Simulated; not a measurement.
**Single-point calculation of Ti6N6O (part 1 of 2)**

System: Ti6N6O (slab, 26 atoms in the cell).
Method: DFT PBE+D3(BJ), scalar-relativistic, plane waves, PAW, no spin polarisation.

The structure derives from an entry of the Crystallography Open Database. It belongs to a series of runs on one base structure; here: the whole at its places in the relaxed adsorbed structure. Figures and captions count atoms from 1; the log counts them from 0 in places.

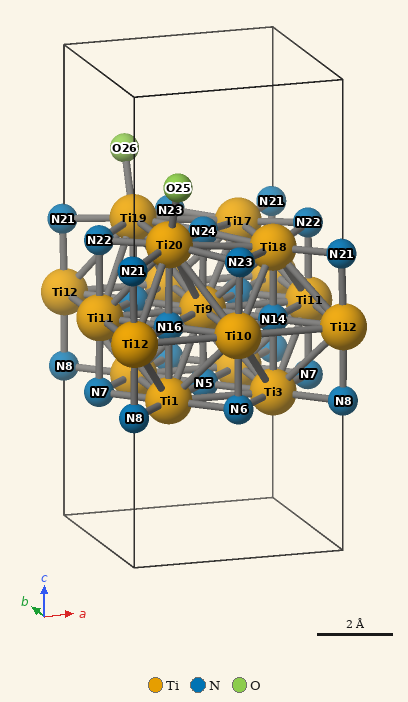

The input geometry (ball-and-stick view of the cell of the calculation, with the vacuum cut short, seen slightly off an axis; atoms are numbered from 1 in the order of the input).

Results in brief:

| quantity | value |
| --- | --- |
| outcome | converged |
| electrons treated | 216 |
| free energy | −35779.6975 eV |
| vacuum level above the Fermi level, top face | 5.30 eV |
| vacuum level above the Fermi level, bottom face | 2.31 eV |
| Fermi energy | 2.449 eV |
| gap on the k-point mesh | 0.06 eV |
| work function (upper face) | 5.30 eV |
| largest force (length of the vector) | 1.869 eV/Å |
| hardware | 8 threads of AMD EPYC (Zen 5), 32 GiB of memory available, shared host |
| wall time | 3.2 s (CPU time 24 s) |
| peak memory | 2.5 GiB |

The input:
```yaml
crystal:
  lattice:
    - [5.9476498272, 0.0, 0.0]
    - [0.0, 5.9476498272, 0.0]
    - [0.0, 0.0, 22.2056235249]
  atoms:
    - { symbol: Ti, position: [0.25, 0.25, 0.3602690999] }
    - { symbol: Ti, position: [0.25, 0.75, 0.3602690999] }
    - { symbol: Ti, position: [0.75, 0.25, 0.3602690999] }
    - { symbol: Ti, position: [0.75, 0.75, 0.3602690999] }
    - { symbol: "N", position: [0.5, 0.5, 0.3602690999] }
    - { symbol: "N", position: [0.5, 0.0, 0.3602690999] }
    - { symbol: "N", position: [0.0, 0.5, 0.3602690999] }
    - { symbol: "N", position: [0.0, 0.0, 0.3602690999] }
    - { symbol: Ti, position: [0.4957160611, 0.5000099364, 0.4535512334] }
    - { symbol: Ti, position: [0.4972304087, -1.69181e-05, 0.4530475321] }
    - { symbol: Ti, position: [0.0042843158, 0.5000078077, 0.4535510067] }
    - { symbol: Ti, position: [0.0027698977, -1.22095e-05, 0.4530468921] }
    - { symbol: "N", position: [0.7500008877, 0.7495291978, 0.4523392288] }
    - { symbol: "N", position: [0.7500001484, 0.2504719554, 0.4523394441] }
    - { symbol: "N", position: [0.2499992528, 0.7487959018, 0.4533201384] }
    - { symbol: "N", position: [0.2499997089, 0.2512001812, 0.4533168525] }
    - { symbol: Ti, position: [0.7499978099, 0.7484702731, 0.5419558699] }
    - { symbol: Ti, position: [0.7499983227, 0.2515223088, 0.5419563155] }
    - { symbol: Ti, position: [0.2499994513, 0.7572822448, 0.5567664558] }
    - { symbol: Ti, position: [0.249996601, 0.2427109678, 0.5567677976] }
    - { symbol: "N", position: [-0.0069670787, -1.6459e-06, 0.5450794876] }
    - { symbol: "N", position: [0.000237003, 0.4999998278, 0.5510569242] }
    - { symbol: "N", position: [0.5069619907, -3.0826e-06, 0.5450793207] }
    - { symbol: "N", position: [0.4997617405, 0.5000014643, 0.5510563842] }
    - { symbol: O, position: [0.2500268094, 0.1184045916, 0.6364004568] }
    - { symbol: O, position: [0.2499847418, -0.1184060682, 0.6363995367] }
basis:
  ecutwfc: 420
kpoints:
  mp_grid: { grid: [3, 3, 1] }
hamiltonian:
  xc: pbe
  dispersion: d3bj
scf:
  occupations: { method: gaussian, width: 0.1 }
output:
  forces: true
  eigenvalues: true
  write_density: true
  volumetric_format: npy
efield:
  axis: 3
  dipole_correction: true
  ramp_width: 0.04
```

Run as:
```bash
dft run input.yaml --threads 8 --pin off --max-ram 20480MiB --backend cpu --events-out ev --progress --plain --runs-dir out
```

Log:
```
Warning: at least one further symmetry operation maps every atom of the structure, as the run holds it, onto an atom to within 2.66e-5 (fractional), and is not used: no operation is sought that the atoms, as the run holds them, miss by more than 2.00e-5, twice crystal.symmetry.tolerance (1.0e-5). The run uses 1 unitary operations. The run imposes no operation that its atoms and lattice do not hold. Figures that only the operations left out would make equal are not made equal, and some can differ by far more than the structure misses those operations by: interpolated phonon frequencies and what the tetrahedron methods give by atom among them (crystal.symmetry.tolerance lists what is known). If the more symmetric structure is meant (of a frozen-density pass: in the run whose state it reads), write the positions to more decimals or symmetrise them. If the atoms are displaced on purpose, the operation is rightly left out
Engine: dft, x86_64-unknown-linux-gnu
Pseudopotentials: kind: paw
Pseudopotential: Ti, paw, valence charge 12, recommended cutoff 420 eV (normal), Ti.paw
Pseudopotential: N, paw, valence charge 5, recommended cutoff 420 eV (normal), N.paw
Pseudopotential: O, paw, valence charge 6, recommended cutoff 420 eV (normal), O.paw
Functional definition: PBE
  parameter kappa = 0.804
  parameter beta = 0.06672455060314922
  exchange = pbe_x(kappa = kappa, mu = beta*pi^2/3)
  correlation = pbe_c(beta = beta)
Crystal: 26 atoms, lattice volume = 785.514 Å³
Basis set: ecut = 420 eV, 15291 PW (Γ), exchange–correlation on 80×80×300 points (8 copies of the dense FFT grid, shifted against one another)
Bands: 134, of which v1, the nominal top of the filled ones, is band 108 counted from 1 (107 counted from 0)
Symmetry: 1 space group operations
Space group: P1 (ITA 1), of the structure as read, at distance tolerance 9.2e-5 Å
k-points: 5 of 9 (time reversal used)
Non-local potential: Ti, projectors of the file, l = 0: 3, l = 1: 2, l = 2: 3, l = 3: 1
Non-local potential: N, projectors of the file, l = 0: 2, l = 1: 2, l = 2: 1
Non-local potential: O, projectors of the file, l = 0: 2, l = 1: 2, l = 2: 1
PAW form: soft (Blöchl's): semilocal exchange-correlation on the pseudo side does not see the compensation charge
PAW one-centre angular grid: Ti, 590 points (default); XC on 64 Gauss nodes
PAW one-centre angular grid: N, 110 points (default); XC on 64 Gauss nodes
PAW one-centre angular grid: O, 110 points (default); XC on 64 Gauss nodes
Initial density: superposition of atomic densities (neutral atoms: chi_scale 0, normalization atom), corrected by the library's trained network
Initial wavefunctions: pseudopotential atomic-orbital guess
Functional: x = pbe(κ = 0.804, μ = 0.2195149727645171), c = pbe(β = 0.06672455060314922)
SCF iter   1: F=—  HF=-35779.801271 eV  |F-HF|=—  |Δ(HF+E_count)|=         —  Δρ=6.08e-3  dr2=1.19e0  ethr=1.77e-3  p=-0.438 e·Å  D=-1.01e-1 V/Å  ΔV_dip=2.24 eV  dr2_dipole=3.87e-1  V_vac-E_F(+/−)=5.13/2.89 eV  ⟨swp⟩=7.2  Hψ=3154  notcnv=0
efield: sawtooth ramp at fractional position 0.9783 (placed from the atoms, in the widest stretch of the axis that holds none; the zero of the levels goes with the place), width 0.0400; the density the first Hamiltonian is built on has a dipole p = -0.438 e·Å; the dipole correction subtracts the counter field D = -1.01e-1 V/Å, which shifts the + side's vacuum level by +2.24 eV against the − side's; the planar-averaged density in the ramp window peaks in size at 1.2e-5 e/Å³
preconditioner: auto → LDOS  [insulator: Δε(μ)=0.150 eV  Ē_g=8.309 eV  σ=0.100 eV  W_gap=0.51  n_scr=130 (ndim 8)  ℏωp=14.5 eV  f_vac=0.632  D(μ)=8.00/eV (n_scr^D=36)  ε∞_Penn≈4.1  β→1.0]
SCF iter   2: F=—  HF=-35779.852948 eV  |F-HF|=—  |Δ(HF+E_count)|=   5.17e-2  Δρ=9.86e-3  dr2=1.39e0  ethr=5.51e-4  p=-0.614 e·Å  D=-1.41e-1 V/Å  ΔV_dip=3.14 eV  dr2_dipole=1.45e-1  V_vac-E_F(+/−)=5.63/2.49 eV  ⟨swp⟩=2.8  Hψ=1150  notcnv=0  defer=79
SCF iter   3: F=—  HF=-35779.701603 eV  |F-HF|=—  |Δ(HF+E_count)|=   1.51e-1  Δρ=1.64e-3  dr2=5.21e-2  ethr=5.51e-4  p=-0.552 e·Å  D=-1.27e-1 V/Å  ΔV_dip=2.83 eV  dr2_dipole=1.36e-3  V_vac-E_F(+/−)=5.35/2.53 eV  ⟨swp⟩=2.8  Hψ=1043  notcnv=0  defer=78
SCF iter   4: F=—  HF=-35779.697790 eV  |F-HF|=—  |Δ(HF+E_count)|=   3.81e-3  Δρ=6.65e-4  dr2=7.38e-3  ethr=2.41e-5  p=-0.552 e·Å  D=-1.27e-1 V/Å  ΔV_dip=2.82 eV  dr2_dipole=1.24e-3  V_vac-E_F(+/−)=5.32/2.49 eV  ⟨swp⟩=2.2  Hψ=945  notcnv=0  defer=74
SCF iter   5: F=—  HF=-35779.697843 eV  |F-HF|=—  |Δ(HF+E_count)|=   5.37e-5  Δρ=4.86e-4  dr2=3.29e-3  ethr=3.41e-6  p=-0.564 e·Å  D=-1.30e-1 V/Å  ΔV_dip=2.89 eV  dr2_dipole=6.08e-4  V_vac-E_F(+/−)=5.30/2.42 eV  ⟨swp⟩=2.8  Hψ=912  notcnv=0  defer=74
SCF iter   6: F=—  HF=-35779.697390 eV  |F-HF|=—  |Δ(HF+E_count)|=   4.53e-4  Δρ=1.87e-4  dr2=6.73e-4  ethr=1.52e-6  p=-0.575 e·Å  D=-1.33e-1 V/Å  ΔV_dip=2.94 eV  dr2_dipole=1.09e-4  V_vac-E_F(+/−)=5.30/2.36 eV  ⟨swp⟩=3.0  Hψ=904  notcnv=0  defer=74
SCF iter   7: F=—  HF=-35779.697314 eV  |F-HF|=—  |Δ(HF+E_count)|=   7.57e-5  Δρ=9.85e-5  dr2=9.21e-5  ethr=3.12e-7  p=-0.581 e·Å  D=-1.34e-1 V/Å  ΔV_dip=2.97 eV  dr2_dipole=6.48e-6  V_vac-E_F(+/−)=5.30/2.33 eV  ⟨swp⟩=3.0  Hψ=911  notcnv=0  defer=74
SCF iter   8: F=—  HF=-35779.697523 eV  |F-HF|=—  |Δ(HF+E_count)|=   2.09e-4  Δρ=4.89e-5  dr2=2.26e-5  ethr=4.27e-8  p=-0.584 e·Å  D=-1.35e-1 V/Å  ΔV_dip=2.99 eV  dr2_dipole=2.23e-6  V_vac-E_F(+/−)=5.30/2.31 eV  ⟨swp⟩=3.0  Hψ=1181  notcnv=0  defer=72
SCF iter   9: F=—  HF=-35779.697527 eV  |F-HF|=—  |Δ(HF+E_count)|=   3.39e-6  Δρ=1.56e-5  dr2=2.10e-6  ethr=1.05e-8  p=-0.585 e·Å  D=-1.35e-1 V/Å  ΔV_dip=2.99 eV  dr2_dipole=5.86e-8  V_vac-E_F(+/−)=5.30/2.31 eV  ⟨swp⟩=2.2  Hψ=899  notcnv=0  defer=72
SCF iter  10: F=—  HF=-35779.697528 eV  |F-HF|=—  |Δ(HF+E_count)|=   1.55e-6  Δρ=5.75e-6  dr2=4.04e-7  ethr=9.74e-10  p=-0.585 e·Å  D=-1.35e-1 V/Å  ΔV_dip=2.99 eV  dr2_dipole=1.55e-9  V_vac-E_F(+/−)=5.30/2.31 eV  ⟨swp⟩=3.0  Hψ=914  notcnv=0  defer=72
SCF iter  11: F=-35779.697529 eV  HF=-35779.697529 eV  |F-HF|=7.22e-8  |Δ(HF+E_count)|=   2.90e-7  Δρ=2.64e-6  dr2=8.35e-8  ethr=4.63e-11  p=-0.585 e·Å  D=-1.35e-1 V/Å  ΔV_dip=2.99 eV  dr2_dipole=2.43e-9  V_vac-E_F(+/−)=5.30/2.31 eV  ⟨swp⟩=17.2  Hψ=3668  notcnv=0
SCF 1 converged in 11 iterations: F = -35779.697529 eV  dr2 = 8.35e-8
  greatest PAW one-centre occupation: 0.999 electrons in one spin orbital (limit 2), on the Ti atom at site 18 (counted from 0), in its partial waves of l = 0
```

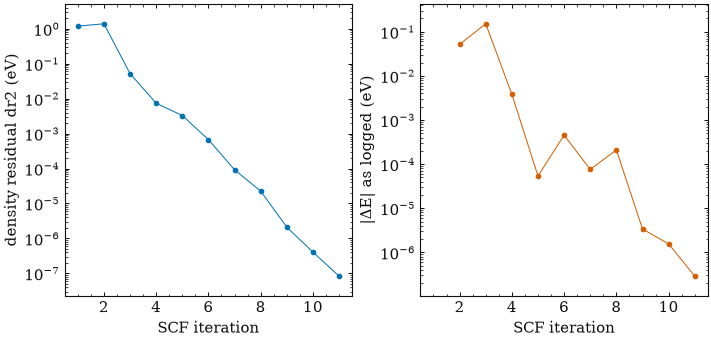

Convergence of the self-consistent field: density residual dr2 and size of the energy change against the SCF iteration. The residual falls almost steadily, with no more than small rises.

```
SCF converged after 11 iterations
Free energy (F): -35779.697529 eV
Harris-Foulkes:  -35779.697529 eV  (|F-HF|=7.22e-8)
Internal energy: -35779.658495 eV  (E = F + TS)
E sigma→0 (E₀):  -35779.678012 eV
Entropy (-TS):   -0.039034 eV (-1.501 meV/atom)
Fermi energy:    2.448992 eV
Dipole field:    D = -0.134803 V/Å  (p = -0.585183 e·Å, saw-weighted, corrected)
Work function:   Φ+ = 5.3035 eV   Φ− = 2.3101 eV
Levels:          The Fermi level and band energies are counted from a zero that moves with the ramp; work functions are not
--- Per-component energies (eV) ---
  E_band       = -4147.286629
  E_kinetic    = 5203.970755
  E_local      = -226857.231834  (includes V_loc(G=0)·N_el)
  E_nonlocal   = 713.569700
  E_hartree    = 110868.438746
  E_xc         = -2054.228472
  E_vxc        = -2590.264189  (∫ρ·V_xc dr)
  E_paw        = -14401.885298  (= ΣΔE_a)
  E_vpaw       = -2332.282848  (= ΣTr[D̂ρ^β])
  E_aug_tail   = 0.006991  (compensation charges beyond the density's cutoff)
  E_efield     = 0.039442  (sawtooth field / dipole correction)
  E_vefield    = -21.951108  (∫n·V_field dr)
  E_ewald      = 90755.489303
  E_disp       = -7.827829  (pairwise vdW)
  E_smearing   = -0.039034  (= −TS)
  E_closure    = -0.000000  (closes the sum)
  Σ components = -35779.697529   (vs F -35779.697529, Δ=0.00e0)
--- Forces (eV/Å), atoms counted from 1 ---
  atom   1  Ti     0.00006187    -0.01989500     1.41949725
  atom   2  Ti    -0.00000375     0.01975032     1.41941856
  atom   3  Ti    -0.00004607     0.03540189     1.86888900
  atom   4  Ti     0.00000023    -0.03546301     1.86871494
  atom   5  N     -0.12368150    -0.00017717    -1.56593570
  atom   6  N     -0.05398350     0.00016016    -1.71116943
  atom   7  N      0.12369774    -0.00019721    -1.56595062
  atom   8  N      0.05397197     0.00015362    -1.71122682
  atom   9  Ti    -0.00081615    -0.00055034    -0.00057986
  atom  10  Ti     0.00341226     0.00083042    -0.00080502
  atom  11  Ti     0.00070458    -0.00022963    -0.00044094
  atom  12  Ti    -0.00351395     0.00051814    -0.00047046
  atom  13  N     -0.00005197     0.00092400    -0.00148431
  atom  14  N     -0.00008958    -0.00145952    -0.00144241
  atom  15  N      0.00000497    -0.00067593     0.00063386
  atom  16  N      0.00007524     0.00071138     0.00082578
  atom  17  Ti     0.00011955    -0.00015458    -0.00171098
  atom  18  Ti     0.00003765     0.00043094    -0.00225798
  atom  19  Ti    -0.00016636    -0.00206815    -0.00002529
  atom  20  Ti     0.00031563     0.00245827    -0.00032413
  atom  21  N      0.00235676     0.00043864    -0.00431149
  atom  22  N     -0.00615144    -0.00039654    -0.00188805
  atom  23  N     -0.00210882     0.00011232    -0.00446245
  atom  24  N      0.00602677    -0.00050270    -0.00179045
  atom  25  O     -0.00084228    -0.00101444    -0.00115137
  atom  26  O      0.00067029     0.00089508    -0.00094692
  max |Σ_I F_I| component: 3.95e-4 eV/Å
--- Band table (eV; the first three rows and the last of 5) ---
```
